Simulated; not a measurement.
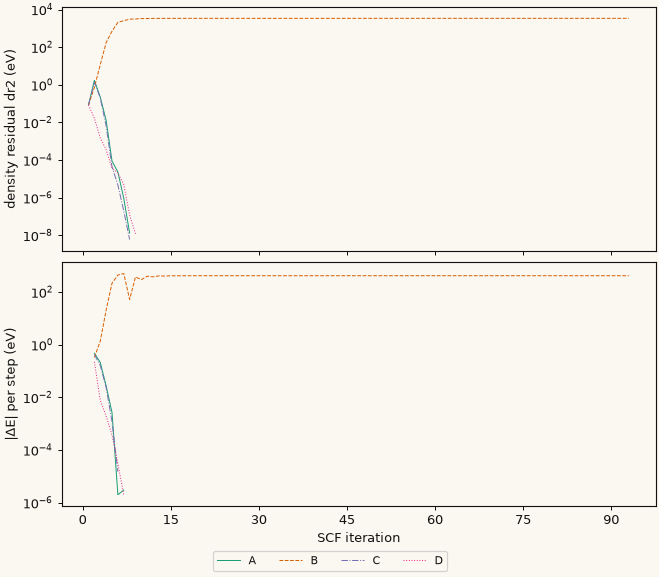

Several SCF runs on one cell, each with SCF settings of its own.
System: CoS (P6_3/mmc, 4 atoms in the cell).
Method: DFT, r2SCAN, PAW, plane waves, scalar-relativistic; cutoff 500 eV, 8×8×5 k-mesh, Gaussian smearing of 0.03 eV.
All start from atomic densities corrected by a trained network.
Iteration limit: 100.

A: Anderson, beta 1.0, history 12, no preconditioner
B: linear mixing, beta 0.7, no preconditioner
C: Broyden, beta 0.9, history 8, no preconditioner
D: Broyden, beta 0.5, preconditioner ldos

Q: How did each run end?

A: Run A converged in 8 iterations. Run C converged in 8 iterations. Run D converged in 9 iterations. Run B was cut off by the time limit at iteration 93 (the residual grew by about 5 orders of magnitude and ended in a two-step oscillation).

The converged runs agree in energy within 1 meV per atom.

Time and hardware: 4 timed runs behind this (inputs of 4 atoms; 1 unconverged or failed) lasted 4.3 s to 2.5 min of wall time each, on 2 threads of Arm Neoverse V1. The hosts were shared, and the program was a development build.
